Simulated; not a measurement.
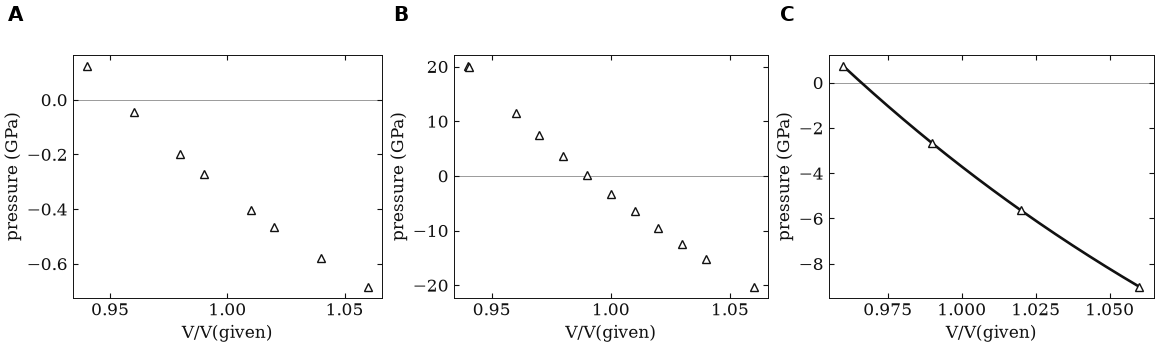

Each panel shows the pressure against V/V(given) for one of these solids: Hf, P6_3/mmc (No. 194), 22.4 Å³/atom; Na, Im-3m (No. 229), 38.0 Å³/atom; TaC, Fm-3m (No. 225), 11.0 Å³/atom.

Calculation: periodic Kohn-Sham DFT of a crystal at fixed atoms, scaled to the stated factor times the given cell; pressure positive in compression, energy less spherical unpolarised free atoms. Level: PBEsol.

Which panel belongs to which solid?

Answer. A is Na (pressure from −0.684 GPa to 0.123 GPa); B is TaC (pressure from −20.3 GPa to 20.1 GPa); C is Hf (pressure from −9.016 GPa to 0.731 GPa).

For Hf, limits of the calculation: field gradient without spin-orbit coupling on heavy atoms; no gap: field gradients move with the k mesh; no spin-orbit coupling on heavy atoms; the atomic fractions, and in a volume scan the shape, are frozen while scaling, which makes layered, chain and framework solids too stiff.

For TaC, limits of the calculation: PAW files made with PBE; no spin-orbit coupling on heavy atoms.

Cost: 24 timed runs behind this needed 2.2 to 22 s of wall time each (median 2.7 s), on one thread of Intel Xeon Platinum 8375C (Ice Lake) or Intel Xeon Platinum 8488C (Sapphire Rapids). The hosts were shared, and the program was a development build.
